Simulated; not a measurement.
Consider this structure.

```xyz
2
Lattice="3.4197 0.0000 0.0000 0.0000 3.4197 0.0000 0.0000 0.0000 3.4197" Properties=species:S:1:pos:R:3 pbc="T T T"
Hf    1.7099    1.7099    1.7099
Pd    0.0000    0.0000    0.0000
```

> Give a crystallographic description of this input.

The stoichiometry is HfPd. The structure has Pm-3m (No. 221) symmetry and a primitive cubic lattice. Its structure type: caesium chloride (CsCl, B2) type. The cell has 2 atoms, namely 1 Hf, 1 Pd. About every Hf there are eight Pd in a cubic arrangement at 2.96 Å. Pd is linked to eight Hf in a cubic arrangement at 2.96 Å. Some metal-metal contacts may not be counted. The bonds build a three-dimensional framework.

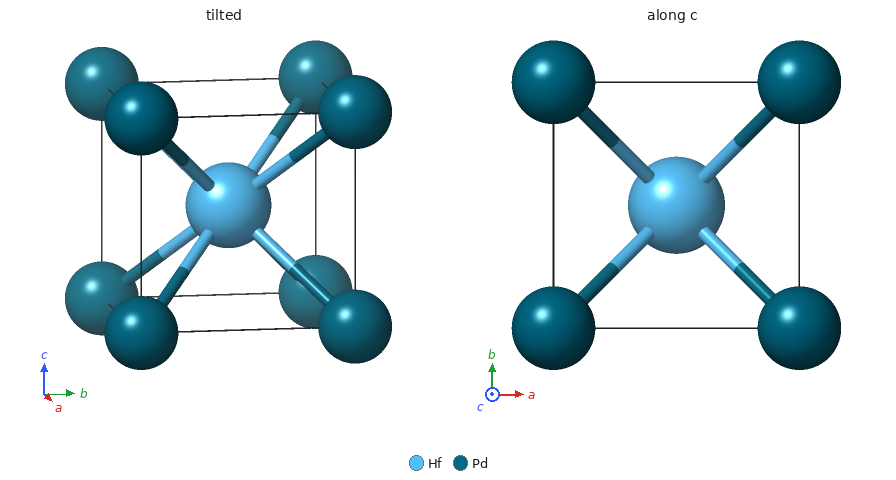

View slightly off an axis and along the c axis, drawn as a ball-and-stick model. The frame is the conventional unit cell; atoms at its boundary are shown with their periodic copies.

The structure was taken from a structure as deposited in the Crystallography Open Database, with elements exchanged, so it need not be a known form of the compound. The cell was then strained or its atoms displaced on purpose. It was run through an electronic-structure code as a DFT input.

At this level of theory the cell isn't at rest (stretched, at -15 GPa), so its distances can differ from those at equilibrium, the more so the softer the solid.

Timing: the PBEsol single point behind this (2 atoms in its input) took 13 s of wall time on one thread (processor not recorded). Command: `dft run input.yaml --threads 1 --pin off --max-ram 1331MiB --backend cpu --events-out ev --progress --plain --runs-dir out`. The program was a development build.
